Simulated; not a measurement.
Scan of the k-point mesh.
System: SnO (Cmce, 8 atoms in the cell).
Method: DFT PBE, scalar-relativistic, plane waves, PAW; cutoff 420 eV, Gaussian smearing of 0.02 eV.
ΔE is the free energy less its value at the densest setting, 14×14×6.
Dashed lines or grey bands mark the tolerance: 1 meV/atom and 0.02 eV.
On logarithmic panels, open markers lie below the reference value and filled ones above.
Values: 1×1×1, 2×2×1, 4×4×1, 4×4×2, 6×6×2, 8×8×4, 10×10×4, 12×12×6 and 14×14×6.

How do the results converge (to 1 meV/atom and 0.02 eV)?

Answer. The free energy is within 1 meV/atom of the densest setting's value from 6×6×2 on. It is off by 840 meV/atom at 1×1×1, 2.6 meV/atom at 4×4×1 and 1.6 meV/atom at 4×4×2. The gap on the mesh is within 0.02 eV of the densest setting's value from 2×2×1 on. It is off by 1.1 eV at 1×1×1. The system has a gap, so the error falls steeply with the mesh.

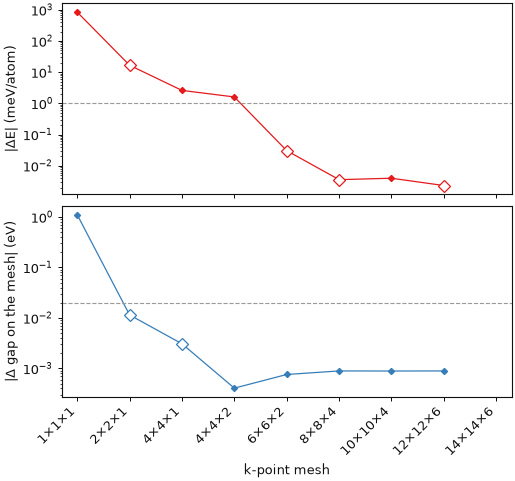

Timing: 9 timed runs behind this (PBE single point; inputs of 8 atoms) took 3.8 s to 1.8 min of wall time each (median 15 s), on 2 threads of Intel Xeon at 2.5 GHz (Skylake/Cascade Lake). The hosts were shared with other jobs. The program was a development build.
